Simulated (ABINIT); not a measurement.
**Optical-spectrum calculation, with input and output: CsGeBr₃ (part 2 of 2)**

The same run, continued: CsGeBr₃ (5 atoms in the cell); Kohn-Sham DFT of a periodic cell, LDA, HGH LDA semicore, no spin polarisation (ABINIT 10.8.3); cutoff 734.71 eV, 6×6×6 k-mesh, fixed occupations. The structure derives from a Materials Project entry.

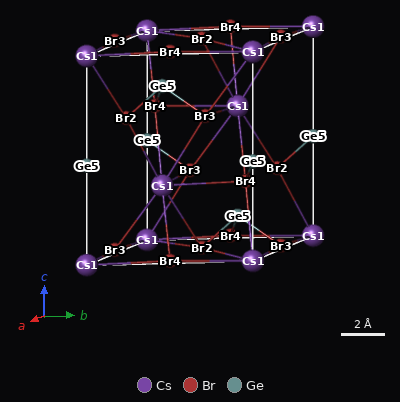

Fig. 1: The structure as given in the input (ball-and-stick view of the cell 3 times as large as that of the calculation, set on its symmetry axes, seen slightly off an axis; atoms are numbered from 1 in the order of the input). An atom can appear more than once, as a periodic image.

## What the program printed, continued
```
 Mean square residual over all n,k,spin=   20.658E-16; max=  11.233E-13
 reduced coordinates (array xred) for    5 atoms
       0.001304040000      0.001304040000      0.001304040000
       0.505472460000      0.028668130000      0.505472460000
       0.505472460000      0.505472460000      0.028668130000
       0.028668130000      0.505472460000      0.505472460000
       0.477082910000      0.477082910000      0.477082910000
 rms dE/dt=  3.4210E-03; max dE/dt=  2.4530E-03; dE/dt below (all hartree)
    1       0.000334990113      0.000334990113      0.000334990113
    2       0.002453017682     -0.006660362413      0.002453017682
    3       0.002453017682      0.002453017682     -0.006660362413
    4      -0.006660362413      0.002453017682      0.002453017682
    5       0.001416855568      0.001416855568      0.001416855568

 cartesian coordinates (angstrom) at end:
    1      0.00000000000000     0.00000000000084     0.01304679822347
    2      1.89257124119749    -1.09267651531135     3.46707710750223
    3      0.00000000000000     2.18535303129603     3.46707710753028
    4     -1.89257124119749    -1.09267651531135     3.46707710750223
    5     -0.00000000000000     0.00000000030900     4.77316988944879

 cartesian forces (hartree/bohr) at end:
    1      0.00000000000000     0.00000000000000    -0.00005323340630
    2     -0.00060748921930     0.00035073406430     0.00009271071623
    3      0.00000000000000    -0.00070146812861     0.00009271071630
    4      0.00060748921930     0.00035073406430     0.00009271071623
    5      0.00000000000000     0.00000000000000    -0.00022489874246
 frms,max,avg= 3.2201156E-04 7.0146813E-04   0.000E+00  0.000E+00  7.875E-08 h/b

 cartesian forces (eV/Angstrom) at end:
    1      0.00000000000000     0.00000000000002    -0.00273737181281
    2     -0.03123835164717     0.01803547073299     0.00476737670917
    3      0.00000000000000    -0.03607094146611     0.00476737671267
    4      0.03123835164717     0.01803547073299     0.00476737670917
    5      0.00000000000000     0.00000000000010    -0.01156475831820
 frms,max,avg= 1.6558500E-02 3.6070941E-02   0.000E+00  0.000E+00  4.049E-06 e/A
 length scales= 10.711423538767 10.711423538767 10.711423538578 bohr
              =  5.668241229200  5.668241229200  5.668241229100 angstroms
 Fermi (or HOMO) energy (hartree) =   0.02549   Average Vxc (hartree)=  -0.29327
 Eigenvalues (hartree) for nkpt=  32  k points:
 kpt#   1, nband= 17, wtk=  0.00463, kpt=  0.0000  0.0000  0.0000 (reduced coord)
  -0.76273   -0.53749   -0.51208   -0.51208   -0.27525   -0.27525   -0.27523   -0.24425
  -0.14972   -0.14972   -0.12887   -0.06318   -0.06318   -0.05807   -0.05332   -0.05332
  -0.05139
 prteigrs : prtvol=0 or 1, do not print more k-points.

--- !EnergyTerms
iteration_state     : {dtset: 1, }
comment             : Components of total free energy in Hartree
kinetic             :  2.02855102141332E+01
hartree             :  9.90182634801325E+00
xc                  : -1.20006286666319E+01
Ewald energy        : -5.36918396645945E+01
psp_core            :  3.30783141210814E+00
local_psp           : -3.66625872772181E+01
non_local_psp       :  3.99312621106255E+00
total_energy        : -6.48667614231273E+01
total_energy_eV     : -1.76511449961062E+03
band_energy         : -8.25751700883922E+00
...

 Cartesian components of stress tensor (hartree/bohr^3)
  sigma(1 1)=  8.21268487E-05  sigma(3 2)= -2.03361912E-13
  sigma(2 2)=  8.21268488E-05  sigma(3 1)=  0.00000000E+00
  sigma(3 3)=  7.72766579E-05  sigma(2 1)=  0.00000000E+00

-Cartesian components of stress tensor (GPa)         [Pressure= -2.3687E+00 GPa]
- sigma(1 1)=  2.41625531E+00  sigma(3 2)= -5.98311402E-09
- sigma(2 2)=  2.41625531E+00  sigma(3 1)=  0.00000000E+00
- sigma(3 3)=  2.27355777E+00  sigma(2 1)=  0.00000000E+00

================================================================================
== DATASET  2 ==================================================================

--- !DatasetInfo
iteration_state: {dtset: 2, }
dimensions: {natom: 5, nkpt: 32, mband: 33, nsppol: 1, nspinor: 1, nspden: 1, mpw: 8271, }
cutoff_energies: {ecut:  27.0, pawecutdg:  -1.0, }
electrons: {nelect:   3.40000000E+01, charge:   0.00000000E+00, occopt:   1.00000000E+00, tsmear:   1.00000000E-02, }
meta: {optdriver: 0, ionmov: 0, optcell: 0, iscf: -2, paral_kgb: 0, }
...

 mkfilename : getden/=0, take file _DEN from output of DATASET   1.

 Exchange-correlation functional for the present dataset will be:
  LDA: Perdew-Wang 92 LSD fit to Ceperley-Alder data - ixc=7
  J.P.Perdew and Y.Wang, PRB 45, 13244 (1992)

 Real(R)+Recip(G) space primitive vectors, cartesian coordinates (Bohr,Bohr^-1):
 R(1)=  7.5008575  4.3306221  6.3021777  G(1)=  0.0666590  0.0384856  0.0528918
 R(2)= -7.5008575  4.3306221  6.3021777  G(2)= -0.0666590  0.0384856  0.0528918
 R(3)=  0.0000000 -8.6612442  6.3021777  G(3)=  0.0000000 -0.0769712  0.0528918
 Unit cell volume ucvol=  1.2282962E+03 bohr^3
 Angles (23,13,12)=  8.88968743E+01  8.88968743E+01  8.88968743E+01 degrees

 getcut: wavevector=  0.0000  0.0000  0.0000  ngfft=  54  54  54
         ecut(hartree)=     27.000   => boxcut(ratio)=   2.15593
--------------------------------------------------------------------------------

================================================================================
 Non-SCF case, kpt    1 (  0.00000  0.00000  0.00000), residuals and eigenvalues=
  8.86E-13  9.17E-13  8.53E-13  6.09E-13  5.46E-13  7.13E-13  7.52E-13  6.02E-13
  9.30E-13  6.54E-13  7.79E-13  4.25E-13  8.16E-13  6.63E-13  9.82E-13  9.22E-13
  4.74E-13  9.54E-13  6.91E-13  6.33E-13  9.76E-13  8.12E-13  6.42E-13  5.82E-13
  4.62E-13  9.00E-13  4.55E-13  8.10E-13  5.71E-13  1.12E-09  5.94E-08  1.02E-05
  9.62E-06
 -7.6273E-01 -5.3749E-01 -5.1208E-01 -5.1208E-01 -2.7525E-01 -2.7525E-01
 -2.7523E-01 -2.4425E-01 -1.4972E-01 -1.4972E-01 -1.2887E-01 -6.3181E-02
 -6.3181E-02 -5.8070E-02 -5.3322E-02 -5.3322E-02 -5.1395E-02  1.2617E-01
  1.6238E-01  1.6238E-01  1.7437E-01  1.8683E-01  1.8683E-01  2.2670E-01
  2.2670E-01  2.2937E-01  3.0747E-01  3.0747E-01  3.0789E-01  3.8111E-01
  3.8111E-01  3.9428E-01  4.0643E-01
 prteigrs : prtvol=0 or 1, do not print more k-points.

--- !ResultsGS
iteration_state: {dtset: 2, }
comment   : Summary of ground state results
lattice_vectors:
- [  7.5008575,   4.3306221,   6.3021777, ]
- [ -7.5008575,   4.3306221,   6.3021777, ]
- [  0.0000000,  -8.6612442,   6.3021777, ]
lattice_lengths: [  10.71142,   10.71142,   10.71142, ]
lattice_angles: [ 88.897,  88.897,  88.897, ] # degrees, (23, 13, 12)
lattice_volume:   1.2282962E+03
convergence: {deltae:  0.000E+00, res2:  0.000E+00, residm:  9.995E-13, diffor:  0.000E+00, }
etotal    :  -6.48667614E+01
entropy   :   0.00000000E+00
fermie    :   2.54919135E-02
cartesian_stress_tensor: null
pressure_GPa: null
xred      :
- [  1.3040E-03,   1.3040E-03,   1.3040E-03, Cs]
- [  5.0547E-01,   2.8668E-02,   5.0547E-01, Br]
- [  5.0547E-01,   5.0547E-01,   2.8668E-02, Br]
- [  2.8668E-02,   5.0547E-01,   5.0547E-01, Br]
- [  4.7708E-01,   4.7708E-01,   4.7708E-01, Ge]
cartesian_forces: null
force_length_stats: {min: null, max: null, mean: null, }
...

 Integrated electronic density in atomic spheres:
 ------------------------------------------------
 Atom  Sphere_radius  Integrated_density
    1        2.00000          4.44824454
    2        2.00000          4.21372584
    3        2.00000          4.21372584
    4        2.00000          4.21372584
    5        2.00000          1.54004512
================================================================================

 ----iterations are completed or convergence reached----

 Mean square residual over all n,k,spin=   66.523E-14; max=  99.952E-14
 reduced coordinates (array xred) for    5 atoms
       0.001304040000      0.001304040000      0.001304040000
       0.505472460000      0.028668130000      0.505472460000
       0.505472460000      0.505472460000      0.028668130000
       0.028668130000      0.505472460000      0.505472460000
       0.477082910000      0.477082910000      0.477082910000

 cartesian coordinates (angstrom) at end:
    1      0.00000000000000     0.00000000000084     0.01304679822347
    2      1.89257124119749    -1.09267651531135     3.46707710750223
    3      0.00000000000000     2.18535303129603     3.46707710753028
    4     -1.89257124119749    -1.09267651531135     3.46707710750223
    5     -0.00000000000000     0.00000000030900     4.77316988944879
 length scales= 10.711423538767 10.711423538767 10.711423538578 bohr
              =  5.668241229200  5.668241229200  5.668241229100 angstroms
 Eigenvalues (hartree) for nkpt=  32  k points:
 kpt#   1, nband= 33, wtk=  0.00463, kpt=  0.0000  0.0000  0.0000 (reduced coord)
  -0.76273   -0.53749   -0.51208   -0.51208   -0.27525   -0.27525   -0.27523   -0.24425
  -0.14972   -0.14972   -0.12887   -0.06318   -0.06318   -0.05807   -0.05332   -0.05332
  -0.05139    0.12617    0.16238    0.16238    0.17437    0.18683    0.18683    0.22670
   0.22670    0.22937    0.30747    0.30747    0.30789    0.38111    0.38111    0.39428
   0.40643
 prteigrs : prtvol=0 or 1, do not print more k-points.

================================================================================
== DATASET  3 ==================================================================

--- !DatasetInfo
iteration_state: {dtset: 3, }
dimensions: {natom: 5, nkpt: 32, mband: 29, nsppol: 1, nspinor: 1, nspden: 1, mpw: 8271, }
cutoff_energies: {ecut:  27.0, pawecutdg:  -1.0, }
electrons: {nelect:   3.40000000E+01, charge:   0.00000000E+00, occopt:   1.00000000E+00, tsmear:   1.00000000E-02, }
meta: {optdriver: 8, wfk_task: 7, }
...

 mkfilename : getwfk/=0, take file _WFK from output of DATASET   2.

 Exchange-correlation functional for the present dataset will be:
  LDA: Perdew-Wang 92 LSD fit to Ceperley-Alder data - ixc=7
  J.P.Perdew and Y.Wang, PRB 45, 13244 (1992)

--------------------------------------------------------------------------------

 Computation of velocity matrix elements (DDK)

 Parameters extracted from the Abinit header:
    ecut:     27.0
    nkpt:    216
    mband:   33
    nsppol:  1
    nspinor: 1
    useylm:  0
    inclvkb: 2
    bmin: 1, bmax: 33
    Computing diagonal and off-diagonal matrix elements
    Between band index bmin: 1, bmax: 33

== END DATASET(S) ==============================================================
================================================================================

 -outvars: echo values of variables after computation  --------
            acell      1.0711423539E+01  1.0711423539E+01  1.0711423539E+01 Bohr
           etotal1    -6.4866761423E+01
           etotal3     0.0000000000E+00
            fcart1     2.3637143963E-20  4.5558698036E-16 -5.3233406304E-05
                      -6.0748921930E-04  3.5073406430E-04  9.2710716234E-05
                       2.4163764089E-20 -7.0146812861E-04  9.2710716302E-05
                       6.0748921930E-04  3.5073406430E-04  9.2710716234E-05
                       1.9213893489E-20  1.9246911050E-15 -2.2489874246E-04
            fcart3     0.0000000000E+00  0.0000000000E+00  0.0000000000E+00
                       0.0000000000E+00  0.0000000000E+00  0.0000000000E+00
                       0.0000000000E+00  0.0000000000E+00  0.0000000000E+00
                       0.0000000000E+00  0.0000000000E+00  0.0000000000E+00
                       0.0000000000E+00  0.0000000000E+00  0.0000000000E+00
            rprim      7.0026709720E-01  4.0429939710E-01  5.8836042540E-01
                      -7.0026709720E-01  4.0429939710E-01  5.8836042540E-01
                       0.0000000000E+00 -8.0859879410E-01  5.8836042540E-01
           strten1     8.2126848655E-05  8.2126848808E-05  7.7276657853E-05
                      -2.0336191193E-13  0.0000000000E+00  0.0000000000E+00
           strten3     0.0000000000E+00  0.0000000000E+00  0.0000000000E+00
                       0.0000000000E+00  0.0000000000E+00  0.0000000000E+00
           xangst      1.7786597736E-21  8.4460547559E-13  1.3046798223E-02
                       1.8925712412E+00 -1.0926765153E+00  3.4670771075E+00
                       7.8876613316E-17  2.1853530313E+00  3.4670771075E+00
                      -1.8925712412E+00 -1.0926765153E+00  3.4670771075E+00
                      -2.9710061124E-16  3.0899942434E-10  4.7731698894E+00
             xred      1.3040400000E-03  1.3040400000E-03  1.3040400000E-03
                       5.0547246000E-01  2.8668130000E-02  5.0547246000E-01
                       5.0547246000E-01  5.0547246000E-01  2.8668130000E-02
                       2.8668130000E-02  5.0547246000E-01  5.0547246000E-01
                       4.7708291000E-01  4.7708291000E-01  4.7708291000E-01
 Calculation completed.
```

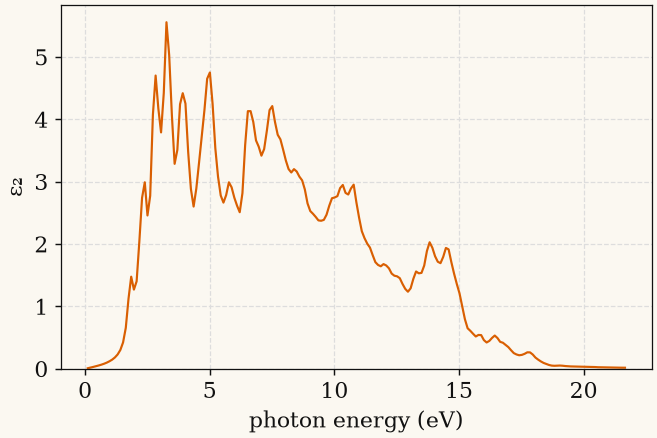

Fig. 2: Imaginary part of the dielectric function (first component that the program prints). The highest peak, 5.6, lies at 3.27 eV.

The run was set up as follows.

## Input
```
# Datasets
ndtset 3

# Pseudopotentials
pp_dirpath "./"
pseudos "Cs_sc.hgh, Br.hgh, Ge.hgh"

# Structure
acell 5.6682412292 5.6682412292 5.6682412291 Angstrom
rprim
     0.7002670972     0.4042993971     0.5883604254
    -0.7002670972     0.4042993971     0.5883604254
     0.0000000000    -0.8085987941     0.5883604254
ntypat 3
znucl 55 35 32
natom 5
typat 1 2 2 2 3
xred
   0.0013040400   0.0013040400   0.0013040400
   0.5054724600   0.0286681300   0.5054724600
   0.5054724600   0.5054724600   0.0286681300
   0.0286681300   0.5054724600   0.5054724600
   0.4770829100   0.4770829100   0.4770829100

# Plane-wave basis
ecut 27.0

# k points
ngkpt 6 6 6
nshiftk 1
shiftk 0.0 0.0 0.0
istwfk *1

# Exchange and correlation
ixc 7

# Bands and occupations
occopt 1

# SCF cycle
nstep 80
diemac 6.0

# Output
iomode 3
prteig 0
prtebands 0

# Dataset 1: ground state
nband1 17
tolvrs1 1.0e-12
prtden1 1
prtwf1 0
kptopt1 1

# Dataset 2: empty bands at fixed density
iscf2 -2
getden2 1
nband2 33
nbdbuf2 4
tolwfr2 1.0e-12
nstep2 120
prtden2 0
kptopt2 1

# Dataset 3: wave functions and velocity matrix elements in the full zone
optdriver3 8
wfk_task3 "wfk_optics_fullbz"
getwfk3 2
nband3 29
kptopt3 1
prtevk3 1
inclvkb3 2
```

## File optic.abi
```
&FILES
 ddkfile_1 = 'runo_DS3_1_EVK.nc',
 ddkfile_2 = 'runo_DS3_2_EVK.nc',
 ddkfile_3 = 'runo_DS3_3_EVK.nc',
 wfkfile = 'runo_DS3_WFK.nc'
/
&PARAMETERS
 broadening = 0.005512,
 domega = 0.002,
 maxomega = 0.8,
 scissor = 0.018375,
 tolerance = 0.002
/
&COMPUTATIONS
 num_lin_comp = 2,
 lin_comp = 11,33,
 num_nonlin_comp = 2,
 nonlin_comp = 333,311
/
```

Launched with:
```bash
abinit run.abi > log 2>&1
optic optic.abi > optic.log 2>&1
```

## Key numbers

```json
{"quantity": "outcome", "value": "converged"}
{"quantity": "space group (tolerance 0.01 Å)", "value": "R3m (160)"}
{"quantity": "electrons treated", "value": "34"}
{"quantity": "free energy", "value": "−1765.1145 eV"}
{"quantity": "Fermi energy", "value": "0.694 eV"}
{"quantity": "pressure", "value": "−2.37 GPa"}
{"quantity": "largest force (length of the vector)", "value": "0.036 eV/Å"}
{"quantity": "hardware", "value": "1 thread of Intel Xeon @ 2.50GHz (Skylake/Cascade Lake), 32 GiB of memory available, shared host"}
```

Points of doubt noted for this run: cutoff too low for stress; second order with scissor.
